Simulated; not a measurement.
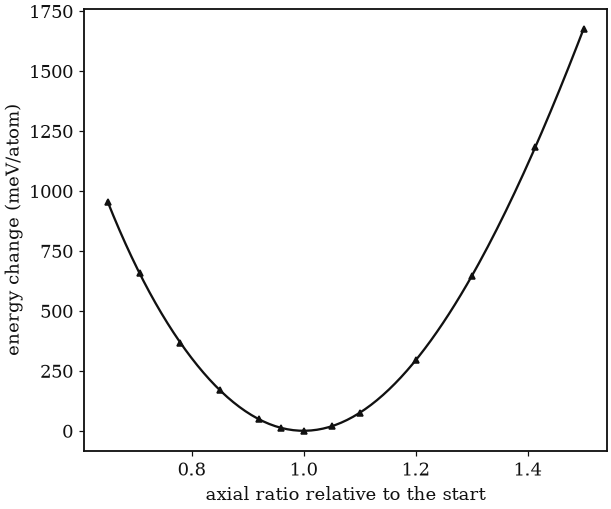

The figure shows the energy change against relative axial ratio.

Method: deformation of a crystal at fixed volume, lengths along the axis scaled against those across it, fractional coordinates fixed, by plane-wave density functional theory with PAW datasets, free energies less that of the undisturbed cell, pressure positive in compression; scalar-relativistic. Level: PBE, no spin polarisation.

### For which of these solids was it computed?
A. BN, F-43m (No. 216), 6.0 Å³/atom, path tetragonal
B. TaN, Fm-3m (No. 225), 10.3 Å³/atom, path trigonal
C. C, P6_3/mmc (No. 194), 5.7 Å³/atom, path axial

A, BN: energy change from 0 meV/atom to 1675 meV/atom. The others give: TaN, energy change from 0 meV/atom to 2944 meV/atom; C, energy change from 0 meV/atom to 898 meV/atom.

For BN, limits of the calculation: gap closes along the scan on a mesh chosen for the insulator; reference crystal is not relaxed.

For C, limits of the calculation: gap closes along the scan on a mesh chosen for the insulator; the atomic fractions, and in a volume scan the shape, are frozen while scaling, which makes layered, chain and framework solids too stiff.

For TaN, limits of the calculation: reference crystal is not relaxed.

Time and hardware: 33 of the runs behind this (PBE single point; inputs of 2 to 4 atoms) took 0.62 to 14 s of wall time each (median 1.9 s), on one thread of various Intel Xeon processors. Launch command: `dft run input.yaml --threads 1 --pin off --max-ram 2560MiB --backend cpu --events-out ev --progress --plain --runs-dir out`. The hosts were shared with other jobs. The program was a development build.
